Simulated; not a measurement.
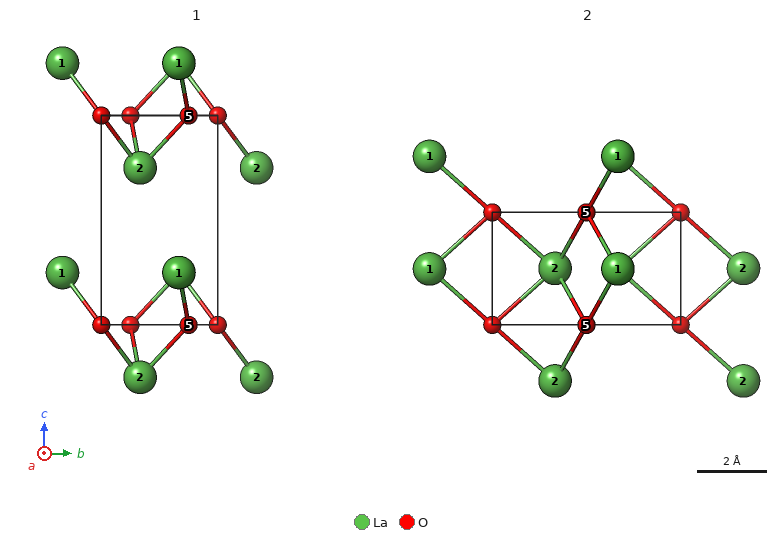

Two geometries of solid La$_{2}$O$_{3}$ (set up in P321) (coarse preliminary run), drawn at one scale. One is the start of a relaxation, the other its converged end. The picture is a ball-and-stick view of the cell of the calculation, seen along the a axis.

These are results of DFT PBE, scalar-relativistic, plane waves, PAW, not measurements. Settings: plane-wave cutoff 420 eV; k-point mesh 6 × 6 × 4; occupations gaussian; smearing width 0.1 eV; no spin polarisation; cell and atoms relaxed; force threshold 0.05 eV/Å; at most 80 steps.

> Which geometry has the lower energy?

Structure 2 is the relaxed one. The largest moves relative to the cell, 1.59 Å, are those of O atoms. Largest moves by element: O 1.59 Å, La 0.81 Å. The volume changes by +40.6 %, with a = b 3.930 → 6.357 Å (+61.8 %), c 6.120 → 3.288 Å (−46.3 %). Near-neighbour distances that change, for instance: O–O 1.702 → 5.511 Å, La–La 6.120 → 3.288 Å, La–O 4.829 → 2.469 Å, La–O 2.143 → 2.459 Å. New bonds form: La–O (4.83 → 2.47 Å). Bond angles that change, for instance: La–O–La 125.4° → 179.9°, O–La–O 74.7° → 80.5°. The space group (tolerance 0.01 Å) goes from P321 (No. 150) to P-3m1 (No. 164). After 27 accepted moves (31 points after the start) the energy has fallen by 13.837 eV per cell of the calculation. Largest force component: 7.8 eV/Å at the start, 0.015 eV/Å at the end. The pressure goes from 41.58 to 0.31 GPa. The line search rejected the trial step at point 10 of the run, counted from 0. The SCF was repeated 3 times at an unchanged geometry on a basis and grid sized afresh for the cell, which shifted the energy by 1.769 eV per cell of the calculation at most.

Run time: the PBE cell relaxation behind this (5 atoms in its input) needed 74 s (wall time) on 2 threads of Intel Xeon Platinum 8488C (Sapphire Rapids), with a peak memory of 0.47 GiB. The command was `dft run input.yaml --threads 2 --pin off --max-ram 5632MiB --backend cpu --events-out ev --progress --plain --runs-dir out`. The host was shared with other jobs. The program was a development build.
